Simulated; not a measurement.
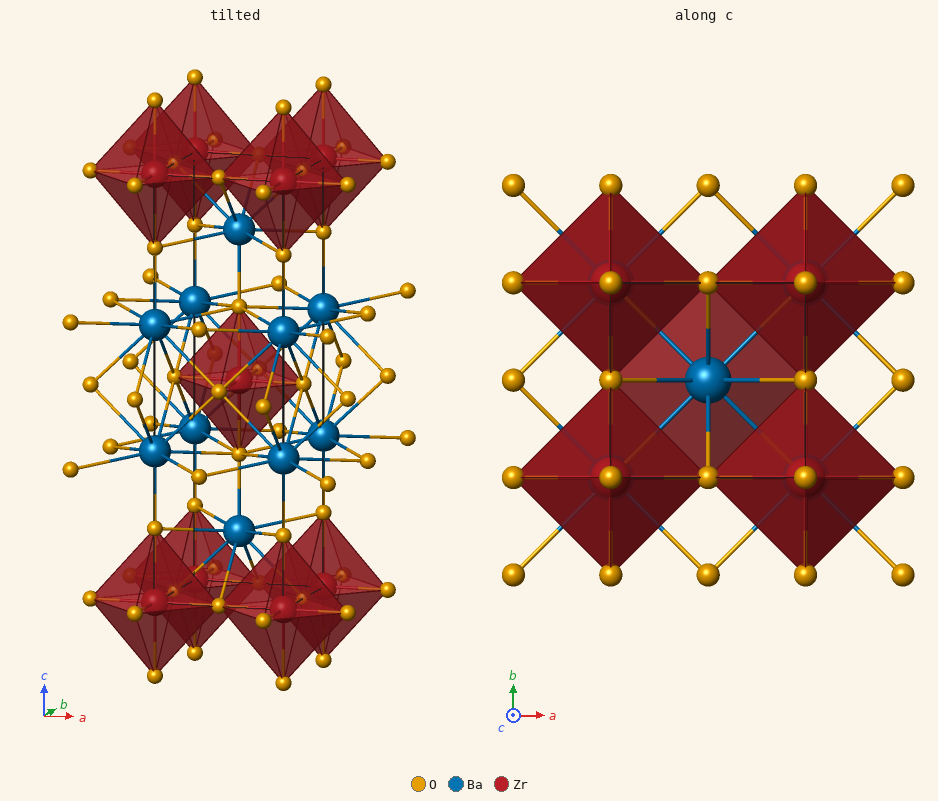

Polyhedral representation of a periodic structure, projected slightly off an axis and along the c axis. The frame is the conventional unit cell; atoms at its boundary are shown with their periodic copies. A few atoms beyond the faces are included. Cell: a = 4.23 Å, b = 4.23 Å, c = 13.67 Å, α = 90.00°, β = 90.00°, γ = 90.00°.

About the cell: it is a structure as deposited in the Crystallography Open Database, scaled to 101.9 % of the listed volume, and it is unrelaxed. It was run through an electronic-structure code as a DFT input.

Q: What structure is drawn here?

A: The stoichiometry is Ba2ZrO4. Symmetry: I4/mmm (No. 139), body-centred tetragonal lattice. This arrangement goes by the name K₂NiF₄ type. Atoms per cell: 14 (4 Ba, 2 Zr, 8 O). The polyhedra are ZrO6 octahedra; they share corners. Each Ba has nine O at about 2.5 to 3.0 Å. The Zr atoms are each bonded to six O in a distorted octahedral arrangement at about 2.1 to 2.4 Å. O takes two kinds of site: 4e with five Ba and one Zr in a distorted octahedral arrangement (about 2.5 to 3.0 Å to Ba, 2.4 Å to Zr); 4c with four Ba and two Zr in a distorted octahedral arrangement (about 2.9 Å to Ba, 2.1 Å to Zr).

Results below were computed with DFT, PAW plane waves, PBEsol; the settings were an energy cutoff of 420 eV, k-points about 0.26 Å⁻¹ apart, Gaussian smearing of 0.18 eV, no spin polarisation.

Q: How large a gap does the method give, if there is one?

A: A semiconductor at this level, with a gap of 2.58 eV on the k-mesh.

Q: State the Bader charges by element.

A: Ba +1.48 e; Zr +2.47 e; O -1.36 e.

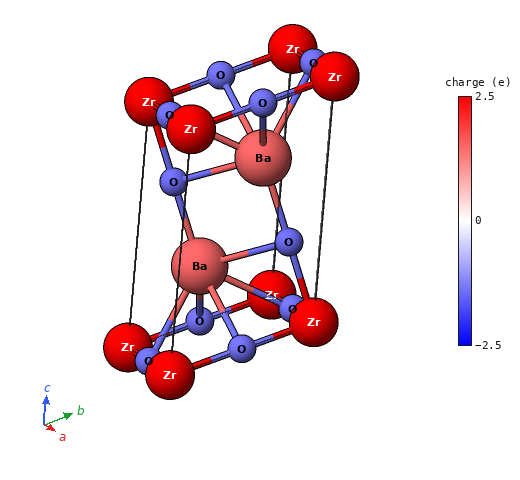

The atoms coloured by those charges. The run's cell of 7 atoms is drawn, so axes and origin can differ from the first picture.

Q: Is this the optimised geometry for these settings?

A: No. The largest force is 2.29 eV/Å, on O. The pressure is -7.6 GPa, so the cell would contract. The stress isn't hydrostatic: its largest component is 10.4 GPa in size.

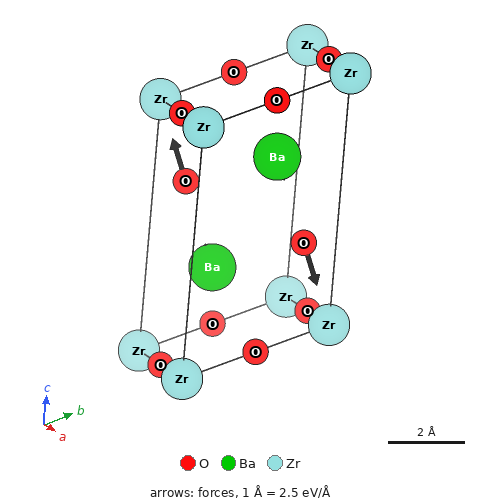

The forces as arrows. The run's cell of 7 atoms is drawn, so axes and origin can differ from the first picture.

Timing: the run behind this (7 atoms in its input) took 59 s on one thread (processor not recorded). The program was a development build.
